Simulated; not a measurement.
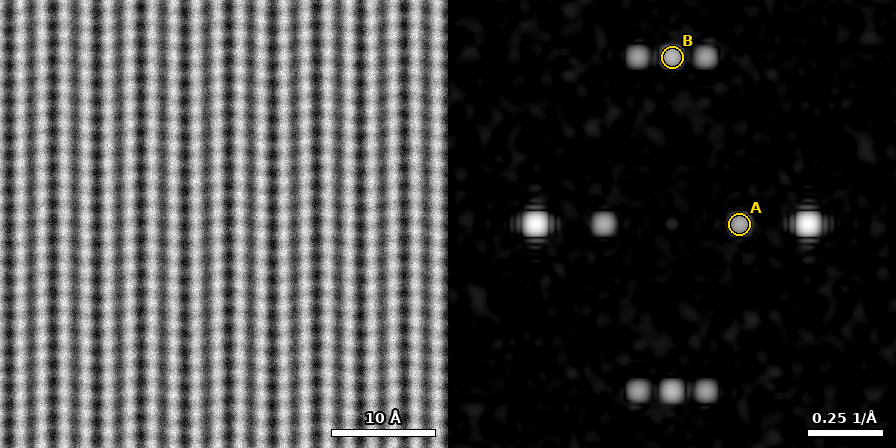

Phase-contrast TEM-like image of a crystal. Simulated in the weak-phase-object approximation with neutral-atom potentials: 300 kV, Cs = 0.50 mm, defocus −376 Å (negative is underfocus), defocus spread 40 Å, aperture 0.61 1/Å. Shot noise was added.

The right panel is the modulus of the image's Fourier transform on a logarithmic scale.

Question: Which lattice spacings do the marked spots stand for, and what angle do A and B enclose?

Answer: A: 4.3 Å, B: 1.8 Å; A and B enclose about 90°.

The crystal is AgBiSCl2 (Cmcm, No. 63) along [210]; the spots are (002) and (2 -4 0). Atomic positions: the end point of a relaxation with DFT, PAW plane waves, pbe.

Cost: the run behind this (10 atoms in its input) took 2.7 min (wall time) on 2 threads of Arm Neoverse V1. The host was shared with other jobs. The program was a development build.
